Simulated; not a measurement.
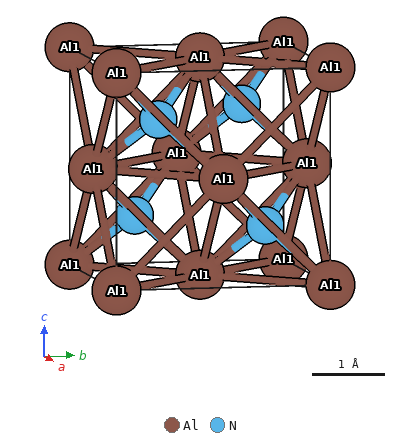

**Figure 1.** The input geometry (ball-and-stick view of the cell 4 times as large as that of the calculation, set on its symmetry axes, seen slightly off an axis; atoms are numbered from 1 in the order of the input). Near neighbours in the crystal (not all of them lie inside the picture): Al has 12 Al at 2.18 Å and 4 N at 1.33 Å; N has 4 Al at 1.33 Å.

# AlN: single-point calculation

AlN (F-43m, 2 atoms in the cell), computed with DFT, PBE, plane waves, PAW, no spin polarisation.

The structure derives from a Materials Project entry. Some settings of this run were made unusual or wrong on purpose. Figures and captions count atoms from 1; the log counts them from 0 in places.

**Output**
```
Engine: dft, x86_64-unknown-linux-gnu
Pseudopotentials: kind: paw
Pseudopotential: Al, paw, valence charge 3, recommended cutoff 420 eV (normal), Al.paw
Pseudopotential: N, paw, valence charge 5, recommended cutoff 420 eV (normal), N.paw
Functional definition: PBE
  parameter kappa = 0.804
  parameter beta = 0.06672455060314922
  exchange = pbe_x(kappa = kappa, mu = beta*pi^2/3)
  correlation = pbe_c(beta = beta)
Crystal: 2 atoms, lattice volume = 7.320 Å³
Basis set: ecut = 420 eV, 137 PW (Γ), exchange–correlation on 30×30×30 points (8 copies of the dense FFT grid, shifted against one another)
Bands: 8, of which v1, the nominal top of the filled ones, is band 4 counted from 1 (3 counted from 0)
Symmetry: 24 space group operations
Space group: F-43m (ITA 216), of the structure as read, at distance tolerance 1.9e-5 Å
k-points: 47 of 1000 (time reversal used)
Non-local potential: Al, projectors of the file, l = 0: 2, l = 1: 2, l = 2: 1
Non-local potential: N, projectors of the file, l = 0: 2, l = 1: 2, l = 2: 1
PAW form: soft (Blöchl's): semilocal exchange-correlation on the pseudo side does not see the compensation charge
PAW one-centre angular grid: Al, 110 points (default); XC on 64 Gauss nodes
PAW one-centre angular grid: N, 110 points (default); XC on 64 Gauss nodes
Initial density: superposition of atomic densities (neutral atoms: chi_scale 0, normalization atom), corrected by the library's trained network
Initial wavefunctions: pseudopotential atomic-orbital guess
Functional: x = pbe(κ = 0.804, μ = 0.2195149727645171), c = pbe(β = 0.06672455060314922)
SCF iter   1: F=—  HF=-896.309890 eV  |F-HF|=—  |Δ(HF+E_count)|=         —  Δρ=6.09e-2  dr2=1.36e-1  ethr=1.77e-3  ⟨swp⟩=6.5  Hψ=2760  notcnv=0  defer=87
preconditioner: auto → none  [insulator: Δε(μ)=3.239 eV  Ē_g=28.228 eV  n_scr=0 (ndim 8)  ℏωp=38.8 eV  f_vac=0.000  ε∞_Penn≈2.9]
SCF iter   2: F=—  HF=-896.309545 eV  |F-HF|=—  |Δ(HF+E_count)|=   3.45e-4  Δρ=2.54e-2  dr2=1.14e-2  ethr=1.70e-3  ⟨swp⟩=2.5  Hψ=911  notcnv=0  defer=86
SCF iter   3: F=—  HF=-896.321482 eV  |F-HF|=—  |Δ(HF+E_count)|=   1.19e-2  Δρ=8.04e-3  dr2=1.13e-3  ethr=1.43e-4  ⟨swp⟩=3.1  Hψ=677  notcnv=0  defer=90
SCF iter   4: F=—  HF=-896.322637 eV  |F-HF|=—  |Δ(HF+E_count)|=   1.16e-3  Δρ=3.14e-4  dr2=3.74e-6  ethr=1.41e-5  ⟨swp⟩=3.1  Hψ=680  notcnv=0  defer=88
SCF iter   5: F=—  HF=-896.322847 eV  |F-HF|=—  |Δ(HF+E_count)|=   2.10e-4  Δρ=1.28e-4  dr2=3.98e-7  ethr=4.68e-8  ⟨swp⟩=3.2  Hψ=713  notcnv=0  defer=86
SCF iter   6: F=-896.322847 eV  HF=-896.322847 eV  |F-HF|=3.74e-9  |Δ(HF+E_count)|=   1.05e-8  Δρ=2.15e-5  dr2=1.16e-8  ethr=1.25e-9  ⟨swp⟩=10.1  Hψ=2838  notcnv=0
SCF 1 converged in 6 iterations: F = -896.322847 eV  dr2 = 1.16e-8
  greatest PAW one-centre occupation: 1.179 electrons in one spin orbital (limit 2), on the Al atom at site 0 (counted from 0), in its partial waves of l = 2
```

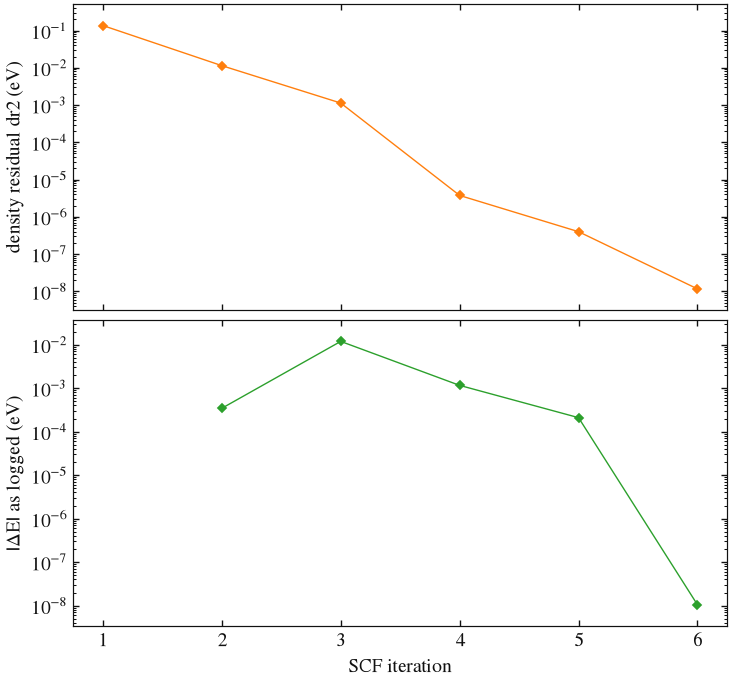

**Figure 2.** Convergence of the self-consistent field: density residual dr2 and size of the energy change against the SCF iteration. The residual falls at every step.

```
SCF converged after 6 iterations
Free energy (F): -896.322847 eV
Harris-Foulkes:  -896.322847 eV  (|F-HF|=3.74e-9)
Internal energy: -896.322847 eV  (E = F + TS)
E sigma→0 (E₀):  -896.322847 eV
Fermi energy:    24.586544 eV
--- Per-component energies (eV) ---
  E_band       = 139.747649
  E_kinetic    = 231.321970
  E_local      = -116.284834  (includes V_loc(G=0)·N_el)
  E_nonlocal   = 82.377299
  E_hartree    = 52.747955
  E_xc         = -117.474451
  E_vxc        = -127.299633  (∫ρ·V_xc dr)
  E_paw        = -608.677609  (= ΣΔE_a)
  E_vpaw       = -35.864287  (= ΣTr[D̂ρ^β])
  E_aug_tail   = 0.000119  (compensation charges beyond the density's cutoff)
  E_ewald      = -420.333296
  E_smearing   = -0.000000  (= −TS)
  E_closure    = -0.000000  (closes the sum)
  Σ components = -896.322847   (vs F -896.322847, Δ=0.00e0)
--- Forces (eV/Å), atoms counted from 1 ---
  atom   1  Al    -0.00000000     0.00000000     0.00000000
  atom   2  N     -0.00000000    -0.00000000    -0.00000000
  max |Σ_I F_I| component: 8.97e-16 eV/Å
--- Stress (GPa, compression-positive) ---
     1503.433964      -0.000000      -0.000000
        0.000000    1503.433964       0.000000
       -0.000000       0.000000    1503.433964
  P = ⅓ Tr σ = 1503.4340 GPa (15034.340 kbar)
--- Band table (eV; the first three rows and the last of 47) ---
  k-point 0: bands = ["1.6805", "24.3250", "24.3250", "24.3250", "42.3444", "51.0564", "51.0564", "51.0564"]
  k-point 1: bands = ["2.0836", "23.3716", "24.3229", "24.3229", "42.6825", "49.0719", "49.0719", "49.9396"]
  k-point 2: bands = ["3.2595", "20.9794", "24.3038", "24.3038", "43.0839", "46.7465", "46.7465", "48.0422"]
  k-point 46: bands = ["11.5877", "15.6832", "19.7088", "20.6534", "32.5471", "44.4128", "49.4056", "56.4886"]
```

This output came from the following input.

**Input**
```yaml
crystal:
  lattice:
    - [0.0, 1.54111097, 1.54111097]
    - [1.54111097, 0.0, 1.54111097]
    - [1.54111097, 1.54111097, 0.0]
  atoms:
    - { symbol: Al, position: [0.0, 0.0, 0.0] }
    - { symbol: "N", position: [0.75, 0.75, 0.75] }
basis:
  ecutwfc: 420
kpoints:
  mp_grid: { grid: [10, 10, 10] }
hamiltonian:
  xc: pbe
scf:
  occupations: { method: fixed }
  max_iter: 80
output:
  forces: true
  eigenvalues: true
  stress: true
```

Launch command:
```bash
dft run input.yaml --threads 1 --pin off --max-ram 3072MiB --backend cpu --events-out ev --progress --plain --runs-dir out
```

**What the run reported**

```tsv
quantity	value
outcome	converged
space group (tolerance 0.01 Å)	F-43m (216)
electrons treated	8
free energy	−896.3228 eV
Fermi energy	24.587 eV
gap on the k-point mesh	2.84 eV
pressure	1503.43 GPa
largest force (length of the vector)	under 0.001 eV/Å
hardware	1 thread of Intel Xeon @ 2.50GHz (Skylake/Cascade Lake), 189 GiB of memory available, shared host
wall time	2.9 s
peak memory	0.26 GiB
```

The input was spoiled on purpose: a lattice far too small (`crystal.lattice`). The atoms are squeezed together and the pressure is enormous. The program still converged; that alone doesn't make its numbers results for the intended system.
